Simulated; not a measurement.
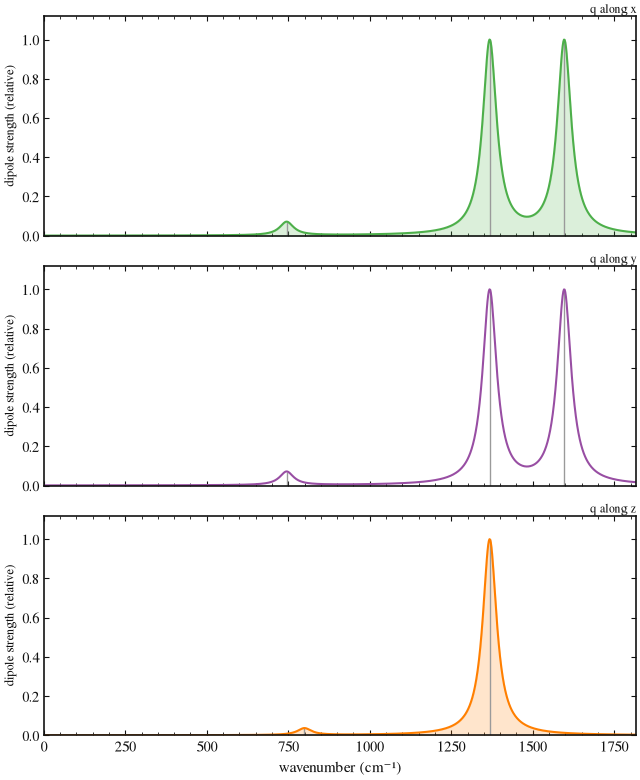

The plot gives the computed polar optical modes, transverse and longitudinal, for each direction of approach to the zone centre for BN, space group R3m (No. 160). Lines are broadened by Lorentzians of 52 cm⁻¹ full width; each panel is scaled to its strongest line.

Starting cell:
```
B N
1.0
     1.25099    0.72226    3.28923
    -1.25099    0.72226    3.28923
     0.00000   -1.44452    3.28923
B N
1 1
Direct
  0.99970 0.99970 0.99970
  0.33273 0.33273 0.33273
```

Method: optical phonons of an insulator on the approach to the zone centre along x, y and z with the field of polar modes, imaginary frequencies are negative; plane waves with PAW datasets. Level: PBEsol, no spin polarisation.

wave cutoff 420 eV; k mesh 12×12×12; occupations fixed; pressure 1 GPa.

> Where do the polar lines stronger than 2 % of the strongest lie for each direction?

Along x the polar lines lie at 744.9, 1367.8, 1596.6 cm⁻¹; along y the polar lines lie at 744.9, 1367.8, 1596.6 cm⁻¹; along z the polar lines lie at 799.6, 1367.8 cm⁻¹.

The computed values:

```json
{"at": "x", "frequency (cm⁻¹)": "744.9", "degeneracy": "1", "dipole strength ((D/Å)²/amu)": "1.93"}
{"at": "x", "frequency (cm⁻¹)": "1367.8", "degeneracy": "1", "dipole strength ((D/Å)²/amu)": "27.6"}
{"at": "x", "frequency (cm⁻¹)": "1596.6", "degeneracy": "1", "dipole strength ((D/Å)²/amu)": "27.6"}
{"at": "y", "frequency (cm⁻¹)": "744.9", "degeneracy": "1", "dipole strength ((D/Å)²/amu)": "1.93"}
{"at": "y", "frequency (cm⁻¹)": "1367.8", "degeneracy": "1", "dipole strength ((D/Å)²/amu)": "27.6"}
{"at": "y", "frequency (cm⁻¹)": "1596.6", "degeneracy": "1", "dipole strength ((D/Å)²/amu)": "27.6"}
{"at": "z", "frequency (cm⁻¹)": "799.6", "degeneracy": "1", "dipole strength ((D/Å)²/amu)": "1.93"}
{"at": "z", "frequency (cm⁻¹)": "1367.8", "degeneracy": "2", "dipole strength ((D/Å)²/amu)": "55.2"}
```

Cost: the PBEsol phonon run behind this took 64 s of wall time on one thread of Arm Neoverse V1, with a peak memory of 0.5 GiB. The command was `dft run input.yaml --threads 1 --pin off --max-ram 3072MiB --backend cpu --events-out ev --progress --plain --runs-dir out`. The host was shared with other jobs. The program was a development build.
